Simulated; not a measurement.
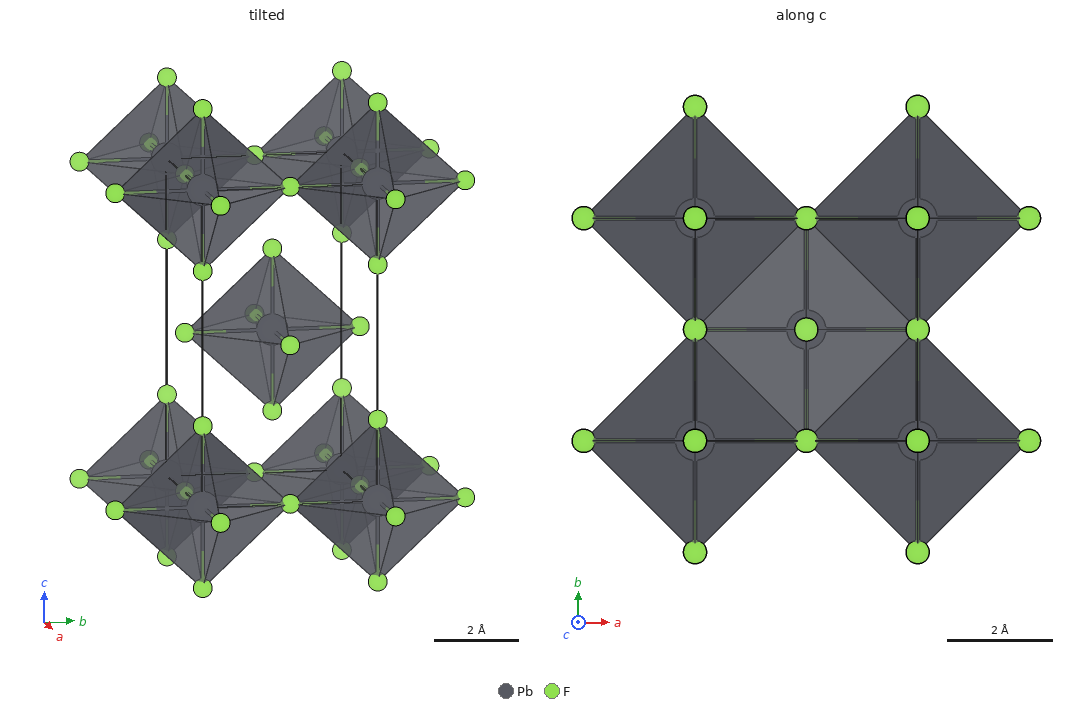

View slightly off an axis and along the c axis, drawn as a polyhedral model. The outline marks the conventional unit cell. A few atoms beyond the faces are included.

PbF₄, space group I4/mmm (No. 139), a = 4.276 Å, b = 4.276 Å, c = 7.719 Å, α = 90.00°, β = 90.00°, γ = 90.00°. The structure was taken from a structure as deposited in the Crystallography Open Database. Earlier steps of the study, as a rule a relaxation of our own, may have changed the cell and positions, so they can lie some per cent off the listed ones. A calculation with the program used it as input.

This one geometry was computed with an electronic-structure code (DFT, plane waves, PAW) at three levels of theory: HSE06, PBE and r2SCAN.

Which level gives the highest pressure at this volume, and what does that say about its equilibrium volume?

Highest: PBE (6.6 GPa), which points to the largest equilibrium volume. Lowest, with the smallest volume: HSE06 (0.6 GPa). Levels within 0.5 GPa of each other can't be told apart.

How does the band gap change with the level of theory?

PBE: a gap of 2.15 eV, indirect; r2SCAN: a gap of 2.70 eV, indirect; HSE06: a gap of 3.84 eV, indirect.

Collect the results in a table.

| level | cutoff (eV) | k-mesh of the run's cell | gap (eV) | pressure (GPa) |
| --- | --- | --- | --- | --- |
| HSE06 | 420 | 6×6×6 | 3.84 | 0.6 |
| PBE | 420 | 8×8×8 | 2.15 | 6.6 |
| r2SCAN | 500 | 8×8×8 | 2.70 | 1.1 |

Gaps are taken on the k-mesh or band path of each run.

Wall time of the runs with 5 atoms in the input: PBE single point, 3 s; r2SCAN single point, 5.6 s; HSE06 single point, 1.8 min. They ran on 4 threads of Arm Neoverse V1. Launch command: `dft run input.yaml --threads 4 --pin off --max-ram 4608MiB --backend cpu --events-out ev --progress --plain --runs-dir out`. This isn't a like-for-like benchmark. The hosts were shared, and the program was a development build.
